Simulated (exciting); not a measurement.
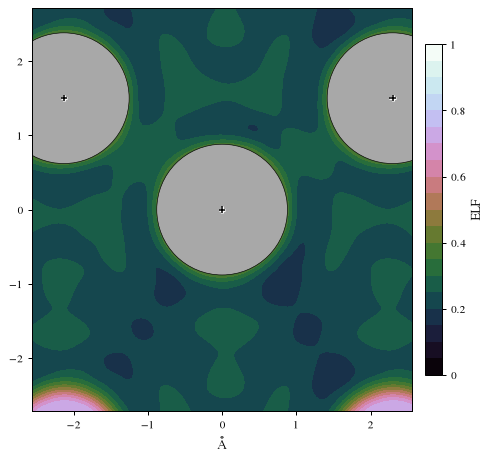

The electron localisation function on a plane through atoms (crosses mark nuclei in the plane; grey discs cover the cores).

These are results of Kohn-Sham DFT of a periodic cell, PBEsol, all-electron LAPW+lo, shipped species files in exciting, not measurements.

Candidates:
A. Rh, a = 2.73 Å, b = 2.73 Å, c = 4.43 Å, α = 90.00°, β = 90.00°, γ = 120.00°. Space group P-1; a cell that goes back to a database of computed crystals (as listed there, or changed since), not necessarily the ambient phase; not relaxed (largest force 0.8 eV/Å).
B. Pt, a = 2.72 Å, b = 2.74 Å, c = 2.75 Å, α = 109.51°, β = 108.80°, γ = 109.59°. Space group P-1; a cell that goes back to a database of computed crystals (as listed there, or changed since), not necessarily the ambient phase.
C. Ni, a = 2.45 Å, b = 2.45 Å, c = 4.07 Å, α = 90.00°, β = 90.00°, γ = 120.00°. Space group P6₃/mmc; a cell that goes back to a database of computed crystals (as listed there, or changed since), not necessarily the ambient phase; spin-polarised.

Which system is this?

Answer. Candidate A: Rh on the (110) plane of the conventional cell, which holds Rh. Rh–Rh (2.61 Å): the ELF is about 0.30 at the midpoint: no localised pair shows between them.

Cost: 3 timed runs behind this (PBEsol single point) needed 7.7 to 20 min of wall time each, on one thread of Arm Neoverse V1 or Arm Neoverse V2. Launch command: `OMP_NUM_THREADS=1 exciting_smp`. The hosts were shared with other jobs.
